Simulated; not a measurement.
# Mending a single-point calculation on InRh

System: InRh (Pm-3m, 2 atoms in the cell).
Method of the first run: DFT PBE, scalar-relativistic, plane waves, PAW.

The structure derives from an entry of the Crystallography Open Database. Text and figures count atoms from 1; the logs count them from 0 in places.

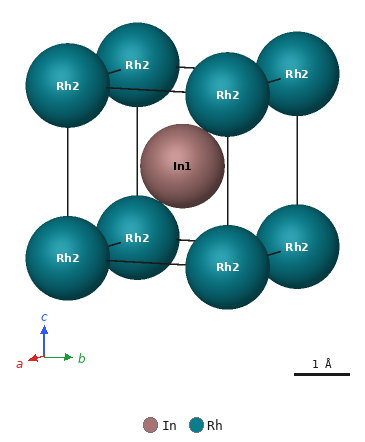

Fig. 1: The structure as given in the input (spheres-only view of the cell of the calculation, seen slightly off an axis; atoms are numbered from 1 in the order of the input).

Input file, the first run:
```yaml
crystal:
  lattice:
    - [3.196, 0.0, 0.0]
    - [0.0, 3.196, 0.0]
    - [0.0, 0.0, 3.196]
  atoms:
    - { symbol: In, position: [0.5, 0.5, 0.5] }
    - { symbol: Rh, position: [0.0, 0.0, 0.0] }
basis:
  ecutwfc: 350
kpoints:
  mp_grid: { kspacing: -0.2 }
hamiltonian:
  xc: pbe
scf:
  occupations: { method: gaussian, width: 0.1 }
  eigensolver: { kind: davidson, full_accuracy: true }
  max_iter: 30
  convergence: { dr2_threshold: "1e-9 eV" }
output:
  forces: true
  stress: true
  eigenvalues: true
```

Command:
```bash
dft run input.yaml --threads 1 --pin off --max-ram 1331MiB --backend cpu --events-out ev --progress --plain --runs-dir out
```

Hardware: 1 CPU thread, shared host.

Output (the first run):
```
Error: invalid value for `kpoints.mp_grid.kspacing`: must be finite and > 0; got -0.2 Å⁻¹
```

What went wrong, and how is the input to be mended?

Answer. The program refused the input: “invalid value for `kpoints.mp_grid.kspacing`: must be finite and > 0; got -0.2 Å⁻¹”

A run of the same system that converges differs from this input as follows (lines with − go, lines with + come):
```diff
-  mp_grid: { kspacing: -0.2 }
+  mp_grid: { grid: [8, 8, 8] }
```

Output, shortened to warnings, some set-up lines, iterations and results (the second run):
```
Warning: basis.ecutwfc = 350 eV is below the records' recommended 420 eV, and the density's cutoff is lower with it unless basis.ecutrho_ratio is high enough to keep the records' density cutoff: compare with a run at a higher cutoff
Warning: output.stress: scf.convergence.dr2_threshold = 1e-9 eV is looser than the 2e-10 eV advised for a printed stress (1e-10 eV for each atom of the cell: 2). What an SCF threshold leaves in a stress goes as its square root, and in the free energy as the threshold itself, and one threshold admits the most on a small cell: of the crystals measured, under no hybrid functional and no lock of the …
Basis set: ecut = 350 eV, 461 PW (Γ), exchange–correlation on 40×40×40 points (8 copies of the dense FFT grid, shifted against one another)
Symmetry: 48 space group operations
k-points: 35 of 512
Initial density: superposition of atomic densities (neutral atoms: chi_scale 0, normalization atom), corrected by the library's trained network
[...]
SCF iter   1: F=—  HF=-12001.498571 eV  |F-HF|=—  |Δ(HF+E_count)|=         —  Δρ=1.68e-3  dr2=5.30e-4  ethr=1.01e-12 (applied; sched 1.00e-12)  ⟨swp⟩=19.7  Hψ=8924  notcnv=30 …
SCF iter   2: F=—  HF=-12001.498778 eV  |F-HF|=—  |Δ(HF+E_count)|=   2.07e-4  Δρ=9.16e-4  dr2=1.75e-4  ethr=1.00e-12  ⟨swp⟩=7.8  Hψ=3459  notcnv=0
SCF iter   3: F=—  HF=-12001.498880 eV  |F-HF|=—  |Δ(HF+E_count)|=   1.01e-4  Δρ=5.68e-5  dr2=5.56e-7  ethr=1.00e-12  ⟨swp⟩=8.2  Hψ=3578  notcnv=0
SCF iter   4: F=—  HF=-12001.498816 eV  |F-HF|=—  |Δ(HF+E_count)|=   6.33e-5  Δρ=7.49e-6  dr2=1.12e-8  ethr=1.01e-12 (applied; sched 1.00e-12)  ⟨swp⟩=6.0  Hψ=2729  notcnv=0
SCF iter   5: F=—  HF=-12001.498816 eV  |F-HF|=—  |Δ(HF+E_count)|=   3.79e-9  Δρ=3.65e-6  dr2=3.51e-9  ethr=1.00e-12  ⟨swp⟩=4.9  Hψ=2074  notcnv=0
SCF iter   6: F=-12001.498816 eV  HF=-12001.498816 eV  |F-HF|=1.46e-11  |Δ(HF+E_count)|=   1.65e-9  Δρ=3.89e-7  dr2=1.43e-11  ethr=1.00e-12  ⟨swp⟩=4.0  Hψ=1980  notcnv=0
SCF 1 converged in 6 iterations: F = -12001.498816 eV  dr2 = 1.43e-11
  Residual-converged pass: ⟨swp⟩=3.0  Hψ=1084  notcnv=0  max |occ|·‖R‖ = 6.2e-7 eV (tolerance 6.7e-7 eV)  dr2=1.42e-11  dr2_onsite=4.92e-12  max |Δocc| = 4.2e-9
SCF converged after 6 iterations
Free energy (F): -12001.498816 eV
Harris-Foulkes:  -12001.498816 eV  (|F-HF|=1.46e-11)
Internal energy: -12001.491264 eV  (E = F + TS)
E sigma→0 (E₀):  -12001.495040 eV
Entropy (-TS):   -0.007552 eV (-3.776 meV/atom)
Fermi energy:    18.249836 eV
--- Per-component energies (eV) ---
  E_band       = -72.995639
  E_kinetic    = 823.518871
  E_local      = -2618.870847  (includes V_loc(G=0)·N_el)
  E_nonlocal   = 725.167627
  E_hartree    = 978.550617
  E_xc         = -438.618953
  E_vxc        = -379.969433  (∫ρ·V_xc dr)
  E_paw        = -7745.314554  (= ΣΔE_a)
  E_vpaw       = -579.945358  (= ΣTr[D̂ρ^β])
  E_aug_tail   = 0.002138  (compensation charges beyond the density's cutoff)
  E_ewald      = -3725.926164
  E_smearing   = -0.007552  (= −TS)
  E_closure    = -0.000000  (closes the sum)
  Σ components = -12001.498816   (vs F -12001.498816, Δ=0.00e0)
--- Forces (eV/Å), atoms counted from 1 ---
  atom   1  In     0.00000000     0.00000000    -0.00000000
  atom   2  Rh    -0.00000000    -0.00000000    -0.00000000
  max |Σ_I F_I| component: 4.58e-29 eV/Å
--- Stress (GPa, compression-positive) ---
        6.425325      -0.000000       0.000000
       -0.000000       6.425325       0.000000
        0.000000      -0.000000       6.425325
  P = ⅓ Tr σ = 6.4253 GPa (64.253 kbar)
```

The two runs side by side:

| quantity | the first run | the second run |
| --- | --- | --- |
| outcome | refused | converged |
| free energy per atom (eV) | – | −6000.7494 |
| gap on the mesh (eV) | – | 0.00 |
| pressure (GPa) | – | 6.43 |
| volume per atom (Å³) | – | 16.32 |
| largest force (eV/Å) | – | 0.000 |
| SCF iterations | – | 6 |
| irreducible k-points | – | 35 |
| plane waves at Γ | – | 461 |

Notes on the second run: Warnings of the run: the cutoff is below the recommended one; the SCF threshold is looser than advised for the printed stress.
